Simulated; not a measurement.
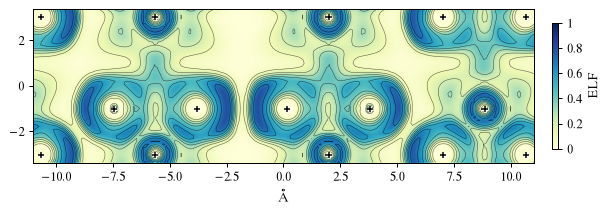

The ELF on a plane through atoms (crosses mark nuclei in the plane).

These are results of an electronic-structure code, DFT PBE+D3(BJ), scalar-relativistic, plane waves, PAW, not measurements.

Candidates:
A. C, a = 2.47 Å, b = 4.27 Å, c = 6.78 Å, α = 90.00°, β = 90.00°, γ = 90.00°. Space group Fmmm.
B. Te$_{2}$W, a = 3.50 Å, b = 3.50 Å, c = 21.36 Å, α = 90.00°, β = 90.00°, γ = 120.00°. Space group P-6m2; a structure from a database of computed crystals, not necessarily the ambient phase.

> Which system is this?

Candidate B: Te$_{2}$W on the (110) plane of the conventional cell, which holds Te and W. Te–W (2.72 Å): the ELF is about 0.60 at the midpoint.

Cost: of two timed runs behind this (PBE+D3(BJ) cell relaxation), the shorter took 34 s of wall time and the longer 1.7 min, on 1 to 4 threads of Arm Neoverse V2 or Intel Xeon Platinum 8259CL (Skylake/Cascade Lake). Shared hosts; development build.
